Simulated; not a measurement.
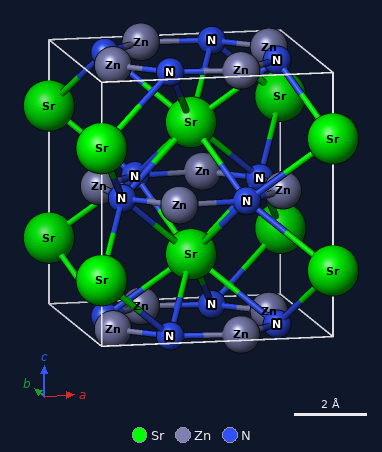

This is the input geometry for a relaxation of a crystal of SrZn2N2 (set up in I4/mcm). The picture is a ball-and-stick view of the conventional cell (2 times the calculation's cell), seen slightly off an axis. Lengths and directions refer to the drawn axes.

Level of theory: DFT PBEsol, scalar-relativistic, plane waves, PAW.

Input file:
```yaml
crystal:
  lattice:
    - [-3.3127618664, 3.3127618664, 3.7491556411]
    - [3.3127618664, -3.3127618664, 3.7491556411]
    - [3.3127618664, 3.3127618664, -3.7491556411]
  atoms:
    - { symbol: Sr, position: [0.25, 0.25, 0.0] }
    - { symbol: Sr, position: [0.75, 0.75, 0.0] }
    - { symbol: Zn, position: [0.8669295, 0.3669295, 0.233859] }
    - { symbol: Zn, position: [0.1330705, 0.6330705, 0.766141] }
    - { symbol: Zn, position: [0.3669295, 0.1330705, 0.5] }
    - { symbol: Zn, position: [0.6330705, 0.8669295, 0.5] }
    - { symbol: "N", position: [0.3345855, 0.8345855, 0.169171] }
    - { symbol: "N", position: [0.6654145, 0.1654145, 0.830829] }
    - { symbol: "N", position: [0.8345855, 0.6654145, 0.5] }
    - { symbol: "N", position: [0.1654145, 0.3345855, 0.5] }
basis:
  ecutwfc: 420
kpoints:
  mp_grid: { grid: [8, 8, 8] }
hamiltonian:
  xc: pbesol
scf:
  occupations: { method: gaussian, width: 0.01 }
output:
  forces: true
  stress: true
  eigenvalues: true
relax:
  adjacent_minimum: "off"
  f_tol: 0.005
  max_steps: 80
  cell: { stress_tol: 0.05 }
```

Launched with:
```bash
dft run input.yaml --threads 2 --pin off --max-ram 5120MiB --backend cpu --events-out ev --progress --plain --runs-dir out
```

Predict the outcome.

Answer. Over 5 accepted moves (7 points after the start) the energy falls by 0.154 eV per cell of the calculation. Largest force component: 0.032 eV/Å at the start, 0.00062 eV/Å at the end. Pressure: −4.92 GPa at the start and 0.00 GPa at the end. At 2 points the geometry stayed and the basis and grid were re-selected for the new cell (energy shift of 16.0 meV per cell of the calculation at most each time). The largest moves relative to the cell, 0.005 Å, are those of Zn3, Zn4, Zn5 and Zn6. Zn6 goes along [1 −1 0]. By element the largest moves are Zn 0.005 Å, N 0.003 Å. Sr stays in place. The volume changes by −6.9 %, with a = b 6.626 → 6.523 Å (−1.5 %), c 7.498 → 7.198 Å (−4.0 %). Near-neighbour distances that change, for instance: Sr1–Sr2 3.749 → 3.599 Å, Sr1–N10 3.103 → 3.027 Å, Sr1–Zn3 3.194 → 3.119 Å, Zn3–N10 1.989 → 1.958 Å. The space group stays I4/mcm (No. 140).

After the run, drawn alike:

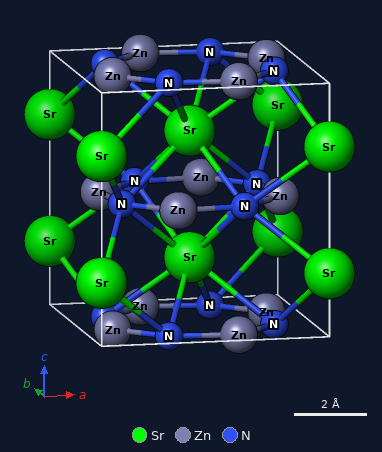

Cost: the PBEsol cell relaxation behind this (10 atoms in its input) took 2.6 min on 2 threads of Arm Neoverse V1, with a peak memory of 0.72 GiB. The host was shared, and the program was a development build.
